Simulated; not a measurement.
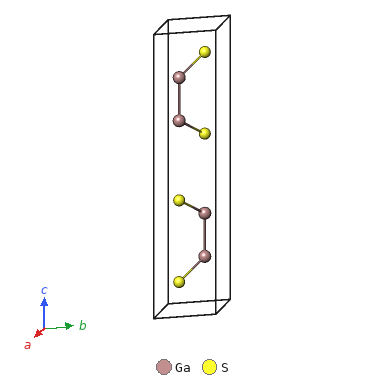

System: GaS, space group P6_3/mmc (No. 194). The picture shows the conventional cell.

Structure:
```
Ga S
1.0
     3.56838    0.00000    0.00000
    -1.78419    3.09031    0.00000
     0.00000    0.00000   16.03299
Ga S
4 4
Direct
  0.33333 0.66667 0.17401
  0.66667 0.33333 0.67401
  0.33333 0.66667 0.32599
  0.66667 0.33333 0.82599
  0.33333 0.66667 0.60624
  0.66667 0.33333 0.10624
  0.33333 0.66667 0.89376
  0.66667 0.33333 0.39376
```

Calculation: optical phonons of an insulator on the approach to the zone centre along x, y and z with the field of polar modes, imaginary frequencies are negative; plane waves with PAW datasets. Level: PBEsol, no spin polarisation.

wave cutoff 420 eV; k mesh 12×12×2; occupations fixed; pressure 0 GPa.

What does the calculation give for the polar optical modes, transverse and longitudinal, for each direction of approach to the zone centre?

Along x the polar lines lie at 290.6, 320.5, 348.1 cm⁻¹; along y the polar lines lie at 290.6, 320.5, 348.1 cm⁻¹; along z the polar lines lie at 290.6, 332.2 cm⁻¹ (lines above 2 % of the strongest).

```
at  frequency (cm⁻¹)  degeneracy  dipole strength ((D/Å)²/amu)
 x              13.8           2                             0
 x              22.2           1                             0
 x              68.2           2                             0
 x              69.2           2                             0
 x             177.1           1                             0
 x             178.9           1                             0
 x             286.0           2                             0
 x             286.2           2                             0
 x             290.6           1                            21
 x             290.8           2                             0
 x             320.5           1                          3.07
 x             333.1           1                             0
 x             348.1           1                            21
 x             358.3           1                             0
 x             358.7           1                             0
 y              13.8           2                             0
 y              22.2           1                             0
 y              68.2           2                             0
 y              69.2           2                             0
 y             177.1           1                             0
 y             178.9           1                             0
 y             286.0           2                             0
 y             286.2           2                             0
 y             290.6           1                            21
 y             290.8           2                             0
 y             320.5           1                          3.07
 y             333.1           1                             0
 y             348.1           1                            21
 y             358.3           1                             0
 y             358.7           1                             0
 z              13.8           2                             0
 z              22.2           1                             0
 z              68.2           2                             0
 z              69.2           2                             0
 z             177.1           1                             0
 z             178.9           1                             0
 z             286.0           2                             0
 z             286.2           2                             0
 z             290.6           2                            42
 z             290.8           2                             0
 z             332.2           1                          3.07
 z             333.1           1                             0
 z             358.3           1                             0
 z             358.7           1                             0
```

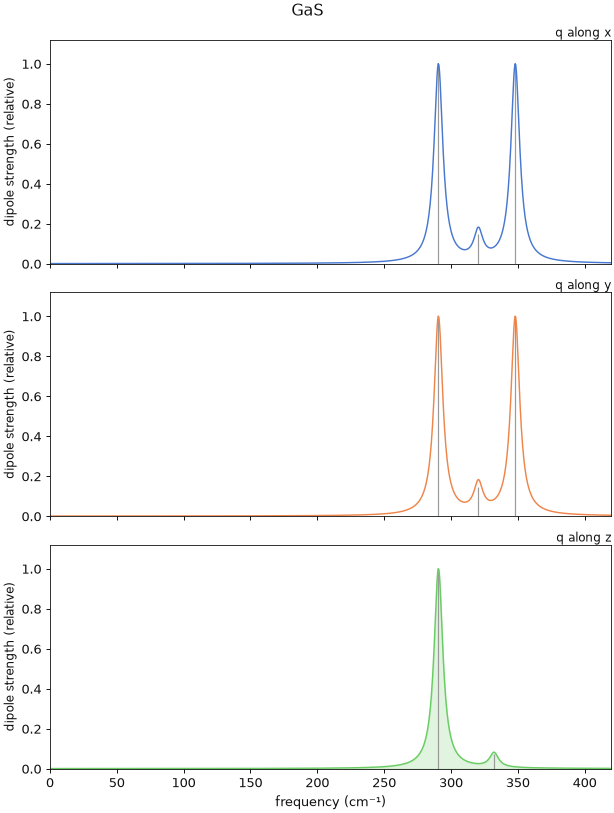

Lines are broadened by Lorentzians of 8 cm⁻¹ full width; each panel is scaled to its strongest line.

Keep in mind: response not fully shown to be converged on the k mesh.

The PBEsol phonon run behind this took 7.7 min of wall time on 2 threads of Arm Neoverse V1, with a peak memory of 3 GiB. Command: `dft run input.yaml --threads 2 --pin off --max-ram 7168MiB --backend cpu --events-out ev --progress --plain --runs-dir out`. The host was shared, and the program was a development build.
